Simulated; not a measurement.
Geometry relaxation, with input and output: SnSe

The run: geometry relaxation of SnSe (8 atoms in the cell). Method and program: DFT PBEsol, scalar-relativistic, plane waves, PAW, no spin polarisation.

The structure derives from a Materials Project entry. Figures and captions count atoms from 1; the log counts them from 0 in places.

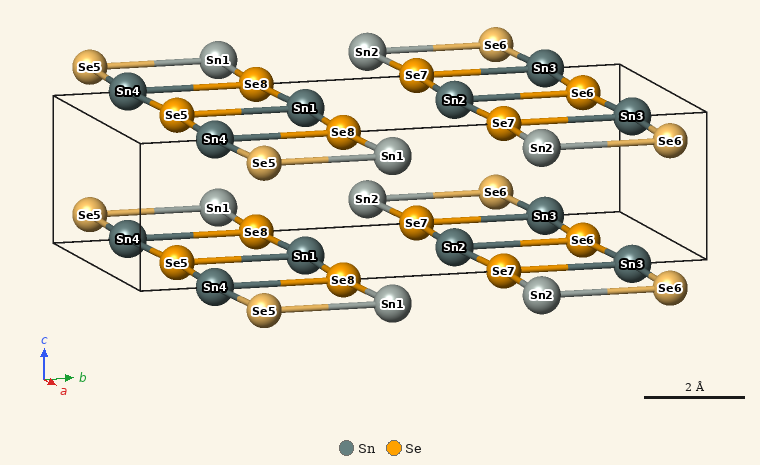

Fig. 1: The structure as given in the input (ball-and-stick view of the cell of the calculation, seen slightly off an axis; neighbours outside the cell are drawn fainter; atoms are numbered from 1 in the order of the input).

## Results in brief

- outcome: converged
- space group (tolerance 0.01 Å): Cmmm (65)
- electrons treated: 120
- free energy: −45497.4510 eV
- Fermi energy: 9.561 eV
- gap on the k-point mesh: none (metallic)
- pressure: 0.00 GPa
- final volume: 206.32 Å³
- largest force (length of the vector) at the end: 0.001 eV/Å
- final cell: a = 5.775 Å, b = 11.907 Å, c = 3.001 Å, α = 90.00°, β = 90.00°, γ = 90.00°
- hardware: 2 threads of Arm Neoverse V2, 24 GiB of memory available, shared host
- wall time: 88 s (CPU time 2.9 min)
- peak memory: 1.1 GiB

## Input
```yaml
crystal:
  lattice:
    - [5.7746157959, 0.0, 0.0]
    - [0.0, 11.9066617747, 0.0]
    - [0.0, 0.0, 3.0006897804]
  atoms:
    - { symbol: Sn, position: [0.5, 0.3683265645, 0.999892011] }
    - { symbol: Sn, position: [0.5, 0.6316734355, 0.999892011] }
    - { symbol: Sn, position: [0.0, 0.8683265645, 0.000107989] }
    - { symbol: Sn, position: [0.0, 0.1316734355, 0.000107989] }
    - { symbol: Se, position: [0.5, 0.1416504005, -3.57285e-05] }
    - { symbol: Se, position: [0.5, 0.8583495995, -3.57285e-05] }
    - { symbol: Se, position: [0.0, 0.6416504005, 1.0000357285] }
    - { symbol: Se, position: [0.0, 0.3583495995, 1.0000357285] }
basis:
  ecutwfc: 420
kpoints:
  mp_grid: { grid: [6, 4, 12] }
hamiltonian:
  xc: pbesol
scf:
  occupations: { method: gaussian, width: 0.1 }
output:
  forces: true
  stress: true
  eigenvalues: true
  write_density: true
  write_potential: true
  elf: true
  volumetric_format: npy
relax:
  adjacent_minimum: "off"
  f_tol: 0.005
  max_steps: 80
  cell: { stress_tol: 0.05 }
```

Run as:
```bash
dft run input.yaml --threads 2 --pin off --max-ram 5120MiB --backend cpu --events-out ev --progress --plain --runs-dir out
```

## Log
```
Engine: dft, aarch64-unknown-linux-gnu
Pseudopotentials: kind: paw
Pseudopotential: Sn, paw, valence charge 14, recommended cutoff 420 eV (normal), Sn.paw
Pseudopotential: Se, paw, valence charge 16, recommended cutoff 420 eV (normal), Se.paw
Functional definition: PBEsol
  exchange = pbesol_x
  correlation = pbesol_c
Crystal: 8 atoms, lattice volume = 206.317 Å³
Basis set: ecut = 420 eV, 4003 PW (Γ), exchange–correlation on 80×160×48 points (8 copies of the dense FFT grid, shifted against one another)
Bands: 72, of which v1, the nominal top of the filled ones, is band 60 counted from 1 (59 counted from 0)
Symmetry: 8 space group operations
Space group: Pmmn (ITA 59), of the structure as read, at distance tolerance 5.9e-5 Å
k-points: 84 of 288
Non-local potential: Sn, projectors of the file, l = 0: 2, l = 1: 2, l = 2: 2, l = 3: 2
Non-local potential: Se, projectors of the file, l = 0: 2, l = 1: 2, l = 2: 3, l = 3: 1
PAW form: soft (Blöchl's): semilocal exchange-correlation on the pseudo side does not see the compensation charge
PAW frozen core: Sn, regenerated for the run's functional, and the local potential with it (the file was generated under x = pbe(κ = 0.804, μ = 0.2195149727645171), c = pbe(β = 0.06672455060314922))
PAW frozen core: Se, regenerated for the run's functional, and the local potential with it (the file was generated under x = pbe(κ = 0.804, μ = 0.2195149727645171), c = pbe(β = 0.06672455060314922))
PAW one-centre angular grid: Sn, 590 points (default); XC on 64 Gauss nodes
PAW one-centre angular grid: Se, 590 points (default); XC on 64 Gauss nodes
Initial density: superposition of atomic densities (neutral atoms: chi_scale 0, normalization atom), corrected by the library's trained network
Initial wavefunctions: pseudopotential atomic-orbital guess
Functional: x = pbesol(κ = 0.804, μ = 0.12345679012345678), c = pbesol(β = 0.046)
SCF iter   1: F=—  HF=-45497.466572 eV  |F-HF|=—  |Δ(HF+E_count)|=         —  Δρ=3.35e-3  dr2=2.82e-2  ethr=1.77e-3  ⟨swp⟩=7.2  Hψ=23563  notcnv=0  defer=60
preconditioner: auto → LDOS  [metal: Δε(μ)=0.024 eV  Ē_g=16.800 eV  σ=0.100 eV  W_gap=0.13  n_scr=58 (ndim 8)  ℏωp=23.1 eV  f_vac=0.023  D(μ)=1.96/eV (n_scr^D=10)  β→1.0]
SCF iter   2: F=—  HF=-45497.457871 eV  |F-HF|=—  |Δ(HF+E_count)|=   8.70e-3  Δρ=2.19e-3  dr2=1.94e-2  ethr=2.35e-5  ⟨swp⟩=2.0  Hψ=12574  notcnv=0  defer=430
SCF iter   3: F=—  HF=-45497.451510 eV  |F-HF|=—  |Δ(HF+E_count)|=   6.36e-3  Δρ=5.37e-4  dr2=1.81e-3  ethr=1.61e-5  ⟨swp⟩=2.6  Hψ=11684  notcnv=0  defer=430
SCF iter   4: F=—  HF=-45497.451037 eV  |F-HF|=—  |Δ(HF+E_count)|=   4.74e-4  Δρ=1.02e-4  dr2=2.32e-5  ethr=1.51e-6  ⟨swp⟩=2.0  Hψ=8910  notcnv=0  defer=430
SCF iter   5: F=—  HF=-45497.451015 eV  |F-HF|=—  |Δ(HF+E_count)|=   2.19e-5  Δρ=3.05e-5  dr2=1.38e-6  ethr=1.93e-8  ⟨swp⟩=2.0  Hψ=10628  notcnv=0  defer=430
SCF iter   6: F=-45497.451015 eV  HF=-45497.451015 eV  |F-HF|=3.53e-8  |Δ(HF+E_count)|=   4.46e-7  Δρ=6.07e-6  dr2=7.57e-8  ethr=8.33e-11  ⟨swp⟩=13.2  Hψ=47429  notcnv=0
SCF 1 converged in 6 iterations: F = -45497.451015 eV  dr2 = 7.57e-8
  greatest PAW one-centre occupation: 1.000 electrons in one spin orbital (limit 2), on the Se atom at site 6 (counted from 0), in its partial waves of l = 2
relax step   1: F+E_penalty+E_count = -45497.45101526 eV  Δ(F+E_penalty+E_count) = +0.000e0 eV  max|allowed force component| = 6.086e-4 eV/Å  Δτ_max = 0.0000 Å  P = +0.001 GPa  Ω = 206.317 Å³  (6 SCF iters, dr2 threshold 1.00e-7 eV, accepted)
Initial density: handed on by an earlier stage of this run
Initial wavefunctions: pseudopotential atomic-orbital guess (no wavefunctions were taken with the density)
iter 1 solved again at ethr=1.92e-7 eV; its pass at ethr=3.10e-3 eV (dr2=2.31e-4 eV) is discarded
SCF iter   1: F=—  HF=-45497.451024 eV  |F-HF|=—  |Δ(HF+E_count)|=         —  Δρ=5.87e-6  dr2=6.94e-8  ethr=1.92e-7  ⟨swp⟩=3.1  Hψ=37932  notcnv=0
eigensolver tolerance schedule: the retry pair's looser diagonalisation over-reported the residual by 3326.79 of it (diagonalisation noise at 0.26 of the residual, at the tolerance the schedule requests for it); recorded, not acted on — ethr = c·dr2/N_el stays at c = 1.0e-1
preconditioner: auto → LDOS  [metal: Δε(μ)=0.018 eV  Ē_g=16.843 eV  σ=0.100 eV  W_gap=0.10  n_scr=58 (ndim 8)  ℏωp=23.1 eV  f_vac=0.021  D(μ)=1.99/eV (n_scr^D=10)  β→1.0]
SCF iter   2: F=—  HF=-45497.451015 eV  |F-HF|=—  |Δ(HF+E_count)|=   9.12e-6  Δρ=2.19e-6  dr2=2.38e-8  ethr=5.78e-11  ⟨swp⟩=3.2  Hψ=12348  notcnv=0
SCF iter   3: F=—  HF=-45497.451015 eV  |F-HF|=—  |Δ(HF+E_count)|=   3.20e-9  Δρ=2.03e-6  dr2=2.85e-8  ethr=1.98e-11  ⟨swp⟩=2.3  Hψ=11167  notcnv=0
SCF iter   4: F=-45497.451015 eV  HF=-45497.451015 eV  |F-HF|=5.82e-11  |Δ(HF+E_count)|=   7.47e-9  Δρ=1.55e-7  dr2=6.21e-11  ethr=1.00e-12  ⟨swp⟩=7.9  Hψ=37581  notcnv=0
SCF 2 converged in 4 iterations: F = -45497.451015 eV  dr2 = 6.21e-11
  greatest PAW one-centre occupation: 1.000 electrons in one spin orbital (limit 2), on the Se atom at site 7 (counted from 0), in its partial waves of l = 2
relax step   2: F+E_penalty+E_count = -45497.45101528 eV  Δ(F+E_penalty+E_count) = -1.694e-8 eV  max|allowed force component| = 6.740e-4 eV/Å  Δτ_max = 0.0000 Å  P = +0.001 GPa  Ω = 206.317 Å³  stress off target by 9.97e-3 GPa  SCF on the basis re-selected at this cell (its energy is not comparable with the rows above)  (4 SCF iters)
```

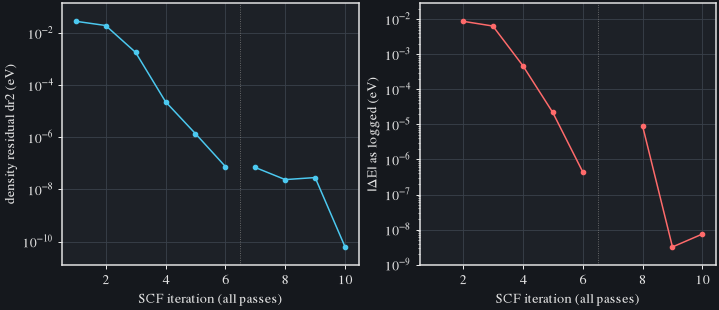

Fig. 2: Convergence of the self-consistent field: density residual dr2 and size of the energy change against the SCF iteration. The dotted lines part the SCF passes of the relaxation: geometry steps, rejected trials and re-solves on a re-selected basis. The passes take 6 and 4 iterations.

```
basis re-selected at this cell: Δ(F+E_penalty+E_count) = -1.694e-8 eV, ΔP = +0.000 GPa vs the last step (what re-selecting the basis moved, of the pressure what is left beyond the Pulay correction that the steps carried, after the strain that the cell walked since its last selection, with what the two solves' SCF thresholds leave and, on support functions, any second-order correction that the steps lacked; it is no measure of the basis error at this ecutwfc). This SCF's stress stands 9.97e-3 GPa from its target on what of the cell is left free (relax.cell.stress_tol is 5.00e-2 GPa) and its largest allowed force component is 6.74e-4 eV/Å (relax.f_tol is 5.00e-3 eV/Å): within both
SCF converged after 4 iterations
Free energy (F): -45497.451015 eV
Harris-Foulkes:  -45497.451015 eV  (|F-HF|=5.82e-11)
Internal energy: -45497.441054 eV  (E = F + TS)
E sigma→0 (E₀):  -45497.446034 eV
Entropy (-TS):   -0.009962 eV (-1.245 meV/atom)
Fermi energy:    9.560898 eV
--- Per-component energies (eV) ---
  E_band       = -1858.863821
  E_kinetic    = 1219.679747
  E_local      = -13212.461298  (includes V_loc(G=0)·N_el)
  E_nonlocal   = -2489.993818
  E_hartree    = 6976.091661
  E_xc         = -1930.117122
  E_vxc        = -779.595755  (∫ρ·V_xc dr)
  E_paw        = -23732.081127  (= ΣΔE_a)
  E_vpaw       = -548.673518  (= ΣTr[D̂ρ^β])
  E_aug_tail   = -0.002332  (compensation charges beyond the density's cutoff)
  E_ewald      = -12333.729925
  E_core_change = 5.173161  (= ΣΔE_core)
  E_smearing   = -0.009962  (= −TS)
  E_closure    = 0.000000  (closes the sum)
  Σ components = -45497.451015   (vs F -45497.451015, Δ=0.00e0)
--- Forces (eV/Å), atoms counted from 1 ---
  atom   1  Sn    -0.00000000    -0.00067404     0.00010520
  atom   2  Sn     0.00000000     0.00067404     0.00010520
  atom   3  Sn    -0.00000000    -0.00067404    -0.00010520
  atom   4  Sn     0.00000000     0.00067404    -0.00010520
  atom   5  Se    -0.00000000    -0.00019757     0.00002151
  atom   6  Se     0.00000000     0.00019757     0.00002151
  atom   7  Se     0.00000000    -0.00019757    -0.00002151
  atom   8  Se     0.00000000     0.00019757    -0.00002151
  max |Σ_I F_I| component: 1.08e-19 eV/Å
--- Stress (GPa, compression-positive) ---
        0.003504      -0.000000      -0.000000
       -0.000000      -0.009539       0.000000
       -0.000000       0.000000       0.009969
  P = ⅓ Tr σ = 0.0013 GPa (0.013 kbar)
--- Band table (eV; the first three rows and the last of 84) ---
  k-point 0: bands = ["-38.4216", "-38.4214", "-38.4211", "-38.4210", "-38.4087", "-38.4087", "-38.4084", "-38.4084", "-38.4059", "-38.4059", "-38.4058", "-38.4058", "-38.3924", "-38.3923", "-38.3915", "-38.3914", "-38.3894", "-38.3891", "-38.3890", "-38.3887", "-12.1212", "-12.1087", "-12.0953", "-12.0850", "-12.0480", "-12.0147", "-11.9746", "-11.9517", "-11.9355", "-11.9274", "-11.9039", "-11.9024", "-11.8283", "-11.8261", "-11.8246", "-11.8223", "-11.8117", "-11.8095", "-11.7735", "-11.7712", "-4.8847", "-4.5882", "-4.0567", "-3.6662", "0.5049", "1.4304", "1.7571", "2.6449", "3.6099", "3.8969", "4.0490", "4.9322", "5.6637", "6.1381", "6.8364", "8.5875", "8.8457", "10.9295", "11.0757", "11.1590", "11.3549", "11.5912", "12.4796", "12.8664", "14.0187", "14.1865", "14.6135", "14.9970", "15.2693", "16.1053", "16.7899", "17.2015"]
  k-point 1: bands = ["-38.4208", "-38.4206", "-38.4203", "-38.4202", "-38.4089", "-38.4089", "-38.4086", "-38.4086", "-38.4061", "-38.4061", "-38.4060", "-38.4060", "-38.3924", "-38.3923", "-38.3914", "-38.3913", "-38.3894", "-38.3891", "-38.3890", "-38.3887", "-12.0961", "-12.0841", "-12.0704", "-12.0607", "-12.0449", "-12.0130", "-11.9733", "-11.9506", "-11.9316", "-11.9263", "-11.9030", "-11.9000", "-11.8382", "-11.8357", "-11.8343", "-11.8318", "-11.8222", "-11.8198", "-11.7827", "-11.7803", "-4.8017", "-4.5064", "-3.9805", "-3.5918", "0.6173", "1.5368", "1.8685", "2.7471", "3.7011", "3.9897", "4.1378", "5.0201", "5.7458", "6.2202", "6.9173", "8.6529", "8.9522", "10.1051", "10.3962", "10.6433", "10.9212", "11.2052", "12.5809", "12.9493", "14.1363", "14.2820", "14.6699", "15.0477", "15.3688", "15.7537", "16.1963", "16.2065"]
  k-point 2: bands = ["-38.4185", "-38.4184", "-38.4181", "-38.4180", "-38.4095", "-38.4094", "-38.4092", "-38.4092", "-38.4067", "-38.4066", "-38.4066", "-38.4066", "-38.3924", "-38.3923", "-38.3914", "-38.3913", "-38.3893", "-38.3890", "-38.3890", "-38.3886", "-12.0475", "-12.0318", "-12.0056", "-12.0056", "-12.0037", "-12.0014", "-11.9700", "-11.9477", "-11.9235", "-11.9138", "-11.9006", "-11.8902", "-11.8650", "-11.8620", "-11.8606", "-11.8576", "-11.8507", "-11.8478", "-11.8079", "-11.8049", "-4.5610", "-4.2690", "-3.7602", "-3.3770", "0.9549", "1.8543", "2.2033", "3.0511", "3.9647", "4.2580", "4.3940", "5.2735", "5.9810", "6.4548", "7.1414", "8.5003", "8.8331", "8.8486", "9.0937", "9.3219", "9.4868", "11.4709", "12.8819", "13.1848", "13.5103", "14.1767", "14.4728", "14.5550", "14.7784", "14.8851", "15.1435", "15.1803"]
  k-point 83: bands = ["-38.4118", "-38.4118", "-38.4115", "-38.4115", "-38.4094", "-38.4094", "-38.4090", "-38.4090", "-38.4089", "-38.4089", "-38.4089", "-38.4089", "-38.3920", "-38.3920", "-38.3911", "-38.3911", "-38.3890", "-38.3890", "-38.3886", "-38.3886", "-12.0098", "-12.0098", "-11.9712", "-11.9712", "-11.9672", "-11.9672", "-11.9603", "-11.9603", "-11.9465", "-11.9465", "-11.9154", "-11.9154", "-11.9071", "-11.9071", "-11.9018", "-11.9018", "-11.7206", "-11.7206", "-11.6703", "-11.6703", "-2.8868", "-2.8868", "-2.6052", "-2.6052", "3.0906", "3.0906", "3.8303", "3.8303", "4.5805", "4.5805", "4.8101", "4.8101", "6.6532", "6.6532", "7.3845", "7.3845", "7.5075", "7.5075", "7.6496", "7.6496", "9.1422", "9.1422", "10.5322", "10.5322", "12.0477", "12.0477", "12.8526", "12.8526", "13.6479", "13.6479", "14.3428", "14.3428"]
--- Relaxed structure (1 steps of the walk, 1 accepted, 1 SCFs on fresh bases) ---
  F+E_penalty+E_count = -45497.45101528 eV   max|allowed force component| = 6.740e-4 eV/Å   (the final SCF, on the basis selected at the relaxed cell)
  cell:  # Å, volume = 206.3166 Å³
    - [5.7746157959, 0.0, 0.0]
    - [0.0, 11.9066617747, 0.0]
    - [0.0, 0.0, 3.0006897804]
  atoms:
    - { symbol: Sn, position: [0.5, 0.3683265645, 0.9998920110000001] }
    - { symbol: Sn, position: [0.5, 0.6316734355, 0.9998920110000001] }
    - { symbol: Sn, position: [0.0, 0.8683265645, 0.00010798900000000001] }
    - { symbol: Sn, position: [0.0, 0.1316734355, 0.00010798900000000001] }
    - { symbol: Se, position: [0.5, 0.1416504005, -3.572850000000001e-5] }
    - { symbol: Se, position: [0.5, 0.8583495995, -3.572850000000001e-5] }
    - { symbol: Se, position: [0.0, 0.6416504005, 1.0000357285] }
    - { symbol: Se, position: [0.0, 0.35834959949999995, 1.0000357285] }
```

## Trajectory as extended XYZ (Å, eV, eV/Å), 2 frames, from step=1 to step=2
```
8
Lattice="5.7746 0.0000 0.0000 0.0000 11.9067 0.0000 0.0000 0.0000 3.0007" Properties=species:S:1:pos:R:3:forces:R:3 step=1 energy=-45497.45101 pressure_GPa=0.00
Sn    2.8873    4.3855    3.0004    0.0000  -0.0006   0.0001
Sn    2.8873    7.5211    3.0004    0.0000   0.0006   0.0001
Sn    0.0000   10.3389    0.0003    0.0000  -0.0006  -0.0001
Sn    0.0000    1.5678    0.0003    0.0000   0.0006  -0.0001
Se    2.8873    1.6866   -0.0001    0.0000  -0.0002   0.0000
Se    2.8873   10.2201   -0.0001    0.0000   0.0002   0.0000
Se    0.0000    7.6399    3.0008    0.0000  -0.0002   0.0000
Se    0.0000    4.2667    3.0008    0.0000   0.0002   0.0000
8
Lattice="5.7746 0.0000 0.0000 0.0000 11.9067 0.0000 0.0000 0.0000 3.0007" Properties=species:S:1:pos:R:3:forces:R:3 step=2 energy=-45497.45101 pressure_GPa=0.00
Sn    2.8873    4.3855    3.0004    0.0000  -0.0007   0.0001
Sn    2.8873    7.5211    3.0004    0.0000   0.0007   0.0001
Sn    0.0000   10.3389    0.0003    0.0000  -0.0007  -0.0001
Sn    0.0000    1.5678    0.0003    0.0000   0.0007  -0.0001
Se    2.8873    1.6866   -0.0001    0.0000  -0.0002   0.0000
Se    2.8873   10.2201   -0.0001    0.0000   0.0002   0.0000
Se    0.0000    7.6399    3.0008    0.0000  -0.0002   0.0000
Se    0.0000    4.2667    3.0008    0.0000   0.0002   0.0000
```

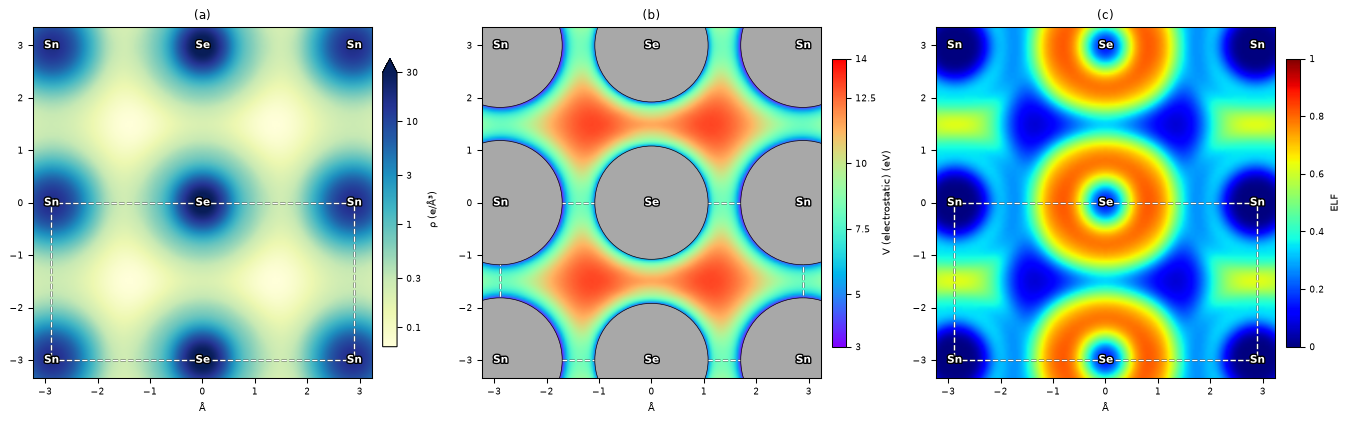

Fig. 3: (a) valence electron density; (b) electrostatic potential energy of an electron; (c) ELF on the (010) plane of the conventional cell. Grey discs, where drawn, cover atomic cores. The plane passes through Sn and Se nuclei. Sn–Se (2.89 Å): the density is about 0.26 e/Å³ at the midpoint; the ELF peaks at about 0.80 in the valence shell of Se, 0.8 Å from its nucleus, and drops to about 0.25 between the two atoms (no shared pair; the contact is polar). Away from the nuclei the density in this plane falls to 0.07 e/Å³ at its lowest. Outside the cores the potential energy rises away from the atoms and is highest about 1.9 Å from the nearest atoms; outside the discs it spans about 9 eV, and its zero is arbitrary. The plotted fields are those of the smooth pseudo-waves, so they aren't physical inside the PAW spheres.

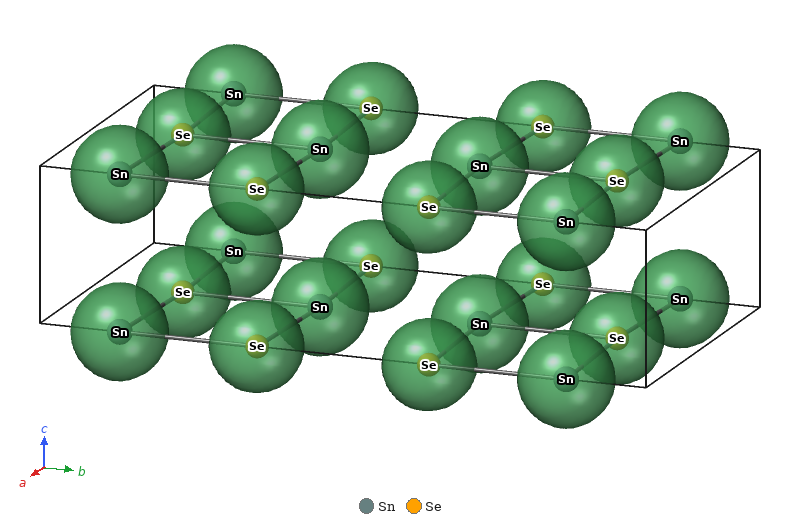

Fig. 4: Isosurface of the valence charge density (pseudo) at 0.8 e/Å³ (green), seen slightly off an axis. Sticks mark near contacts. The outline is the cell set on symmetry axes. At this value the density breaks into separate islands; it holds about 70 % of the electrons treated as valence (semicore included). It is pinched off along the Sn–Se (2.70 Å) and Sn–Se (2.89 Å) contacts. On the grid the lowest density along these lines, outside the cores, is 0.38 e/Å³ (Sn–Se, 2.70 Å) and 0.26 e/Å³ (Sn–Se, 2.89 Å).
